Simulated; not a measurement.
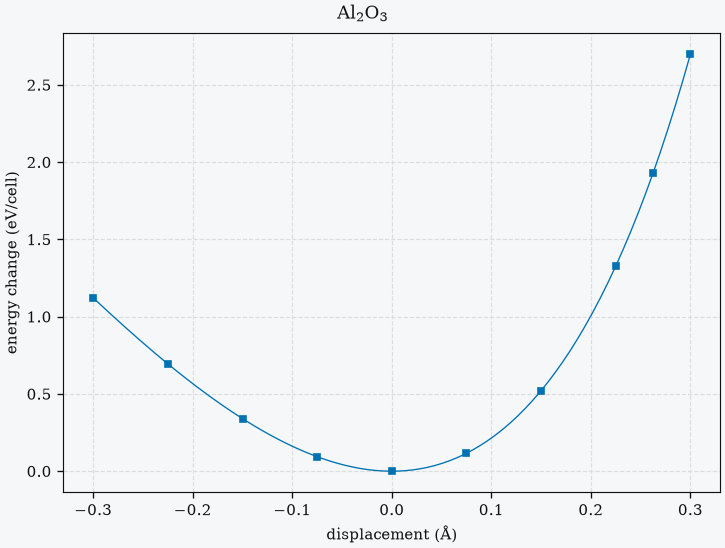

Figure. Energy change against displacement for Al₂O₃, space group Cmc2_1 (No. 36).

The energy rises on both sides of the starting structure, which is therefore a minimum along this path. The energy change is 1.12 eV/cell at displacement −0.3000 Å and 2.70 eV/cell at 0.3000 Å; the lowest computed point is at displacement 0.0000 Å (0.00 eV/cell). The harmonic force constant k (E = k x²/2 near the start) is 37.1 eV/Å².

Computed with an electronic-structure code: one atom of a crystal moved along a line, all else fixed, by plane-wave density functional theory with PAW datasets, free energies less that of the undisturbed cell; scalar-relativistic. Level: LDA, no spin polarisation.

- wave cutoff: 420 eV
- k mesh: 6×6×6
- occupations: Gaussian
- smearing width: 0.05 eV
- k shift: (0, 0, 0) (mesh steps)
- start: relaxed
- moved atom: 1
- direction: (0.9654, −0.1898, 0.179) (Cartesian unit vector)

The given structure:
```yaml
crystal:
  lattice:
    - [4.81718, -2.73394, 0.00000]
    - [4.81718, 2.73394, 0.00000]
    - [0.00000, 0.00000, 4.88929]
  atoms:
    - { symbol: Al, position: [0.99357, 0.67106, 0.93106] }
    - { symbol: Al, position: [0.32894, 0.00643, 0.93106] }
    - { symbol: Al, position: [0.67106, 0.99357, 0.43106] }
    - { symbol: Al, position: [0.00643, 0.32894, 0.43106] }
    - { symbol: O, position: [0.78068, 0.21932, 0.49232] }
    - { symbol: O, position: [0.89859, 0.65931, 0.58665] }
    - { symbol: O, position: [0.34069, 0.10141, 0.58665] }
    - { symbol: O, position: [0.65931, 0.89859, 0.08665] }
    - { symbol: O, position: [0.10141, 0.34069, 0.08665] }
    - { symbol: O, position: [0.21932, 0.78068, 0.99232] }
```

Cost: 10 of the runs behind this (LDA single point; inputs of 10 atoms) took 29 to 56 s of wall time each (median 43 s), on 2 threads of Intel Xeon at 2.5 GHz (Skylake/Cascade Lake). Launch command: `dft run input.yaml --threads 2 --pin off --max-ram 5120MiB --backend cpu --events-out ev --progress --plain --runs-dir out`. The hosts were shared with other jobs. The program was a development build.
